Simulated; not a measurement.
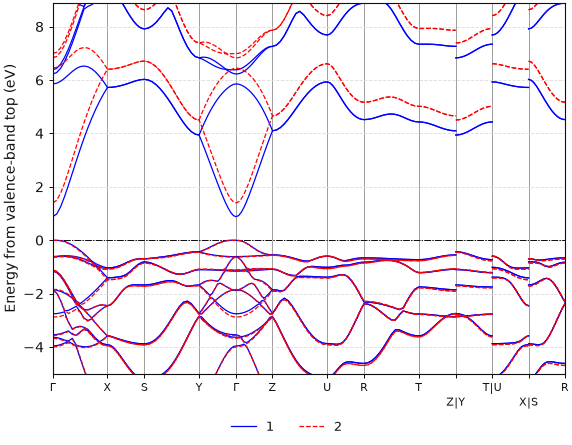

Band structures of SnO₂, space group Pnnm (No. 58), 6 atoms in the cell (a = 4.79 Å, b = 4.87 Å, c = 3.24 Å, α = 90.00°, β = 90.00°, γ = 90.00°), by two methods on the same cell. Each is counted from its own valence-band top.

Which curve is which? The methods: r2SCAN, RPBE.

Answer. 1 is RPBE; 2 is r2SCAN. RPBE gives a gap of 0.88 eV along the path and r2SCAN gives a gap of 1.40 eV along the path.

Settings. RPBE: built-in PAW, no spin polarisation, no spin-orbit coupling, 5×5×6 k mesh, 420 eV cutoff, Fermi-Dirac smearing of 0.05 eV. r2SCAN: built-in PAW, no spin polarisation, no spin-orbit coupling, 6×6×8 k mesh, 500 eV cutoff, Fermi-Dirac smearing of 0.05 eV.

In reduced coordinates of the cell that was run, X is (0, 0, 0.5), S is (0.5, 0, 0.5), Y is (0.5, 0, 0), Z is (0, 0.5, 0), U is (0, 0.5, 0.5), R is (0.5, 0.5, 0.5) and T is (0.5, 0.5, 0). The cell is at 3 GPa in RPBE and −8 GPa in r2SCAN. The PAW data sets were made with another functional. LDA, GGA and most meta-GGA functionals understate gaps. The usual form of SnO2 is rutile.

Wall times with 6 atoms in the input: RPBE band structure, 10 s on 2 threads of Intel Xeon at 2.7 GHz; r2SCAN band structure, 39 s on one thread of Intel Xeon at 2.3 GHz. Each time covers all that its run computed. The hosts were shared, and the program was a development build.
